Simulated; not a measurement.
The input:

```
crystal:
  lattice:
    - [2.761012, -1.594068, -4.508708]
    - [0.0, 3.188146, -4.508708]
    - [2.761012, 1.594068, 4.508708]
  atoms:
    - { symbol: Pb, position: [0.0, 0.0, 0.0] }
    - { symbol: Pb, position: [0.5, 0.5, 0.5] }
    - { symbol: Ni, position: [0.5, 0.0, 0.5] }
    - { symbol: Ni, position: [0.0, 0.5, 0.5] }
    - { symbol: Ni, position: [0.0, 0.0, 0.5] }
    - { symbol: S, position: [0.285, 0.285, 0.855] }
    - { symbol: S, position: [0.715, 0.715, 0.145] }
  symmetry: { tolerance: 0.0003 }
kpoints:
  mp_grid: { grid: [8, 8, 8], shift: [0, 0, 0] }
  band_path:
    path:
      - [0.0, 0.0, 0.0]
      - [0.0, 0.0, -0.5]
      - [0.25000004, -0.25000004, -0.5]
      - [0.49999993, -0.25000004, -0.24999996]
      - [0.0, -0.5, 0.0]
      - [0.0, 0.0, 0.0]
      - [0.37499998, -0.37499998, 0.0]
      - [0.37499998, -0.25000004, -0.37499998]
      - [0.5, 0.0, -0.5]
      - [0.0, 0.0, 0.0]
    npoints: 6
magnetization:
  spin_polarized: false
scf:
  occupations: { method: fermi_dirac, width: 0.0282 }
  lower_state_search: "off"
  max_iter: 200
hamiltonian:
  pseudopotentials: { kind: paw }
  xc: r2scan
basis:
  ecutwfc: 500
  fft_grid_basis: typed
output:
  forces: true
  stress: true
  eigenvalues: true
  bader: true
  populations: true
  elf: true
  write_potential: true
  volumetric_format: npy
  dos:
    e_range: [-12, 8]
    de: 0.05
    projected: { site_lists: { Ni: [Ni], Pb: [Pb], S: [S] } }
checkpoint:
  read: saved_state
```

What does the calculation give for the electronic structure?

It is a metal. The density of states at the Fermi level isn't well fixed here: it changes fast, and within 0.3 eV it runs from 1.6 to 7.1 per eV and cell. Over the range shown, the centre of the Ni 3d weight lies 1.6 eV below the Fermi level, and about 90 % of the shell is filled. The tallest peak in the window is at −1.4 eV; by projected weight it is Ni 3d almost alone.

The run has no spin polarisation, so a magnetic state may lie lower. The atoms aren't at rest in this cell (largest force 1.9 eV/Å), so the relaxed material can differ. Spin-orbit coupling is left out, which matters for Pb.

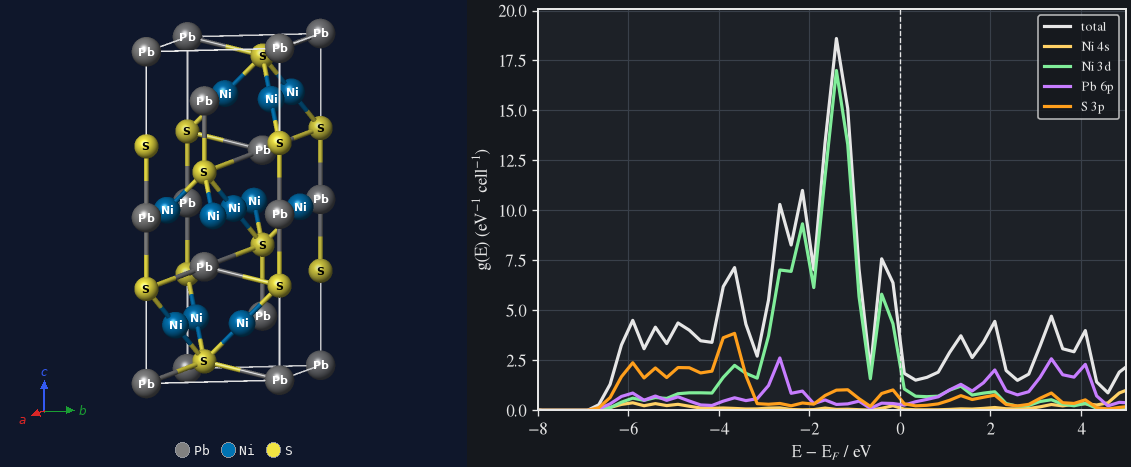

Density of states, beside the structure. Energies are counted from the Fermi level. The partial curves are projected on Löwdin-orthogonalised atomic shells.

The run behind this (7 atoms in its input) needed 3 min of wall time on one thread (processor not recorded). The program was a development build.
